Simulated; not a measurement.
Consider this structure.

```
CELL_PARAMETERS angstrom
5.98019 0.00000 0.00000
0.00000 5.98019 0.00000
0.00000 0.00000 6.10191
ATOMIC_POSITIONS crystal
H 0.00000 0.00000 0.50000
Cs 0.50000 0.00000 0.50000
H 0.50000 0.00000 0.00000
H 0.50000 0.50000 0.50000
Cs 0.00000 0.00000 0.00000
Cs 0.00000 0.50000 0.50000
H 0.00000 0.50000 0.00000
Cs 0.50000 0.50000 0.00000
```

Q: Interpret the file: composition, symmetry and coordination.

A: Its composition is CsH. Strictly the space group is I4/mmm (No. 139, within 0.01 Å). It is a distorted form of a face-centred cubic structure, space group Fm-3m (No. 225) within 0.25 Å: rock salt (NaCl type). Atoms per cell: 8 (4 Cs, 4 H). The polyhedra are CsH6 octahedra; they share corners and edges. The H atoms are each bonded to six Cs in an octahedral arrangement at 2.99 to 3.05 Å. Cs sits among six H in an octahedral arrangement at 2.99 to 3.05 Å. The bonds build a three-dimensional framework.

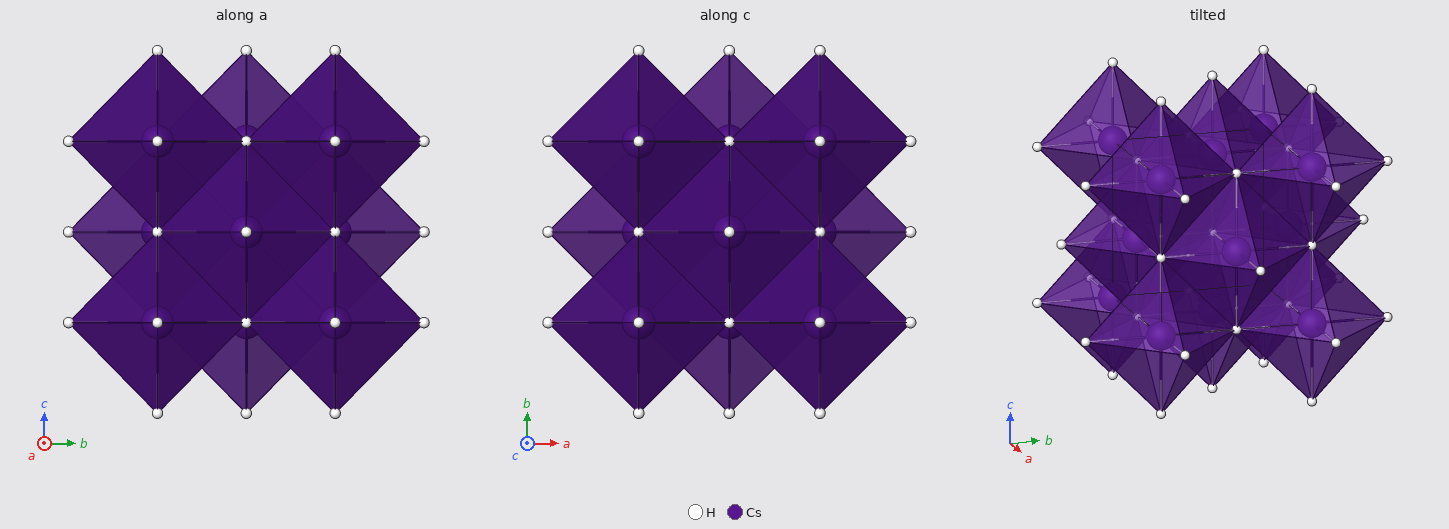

The figure gives a polyhedral picture of the atoms, viewed along the a axis, along the c axis and slightly off an axis. One drawn cell (a repeat of the simulation cell) is framed, with atoms on its boundary repeated. Some neighbours outside the box are added. Colours: caesium purple, hydrogen white.

The structure comes from a structure as deposited in the Crystallography Open Database. Later steps of the study changed the cell or its atoms. The program was used for an electronic-structure calculation on it.

Timing: the run behind this (4 atoms in its input, 3 SCF iterations) needed 7.8 s of wall time on one thread of Arm Neoverse V2, with a peak memory of 0.33 GiB. The command was `dft run input.yaml --threads 1 --pin off --max-ram 2560MiB --backend cpu --events-out ev --progress --plain --runs-dir out`. The host was shared with other jobs. The program was a development build.
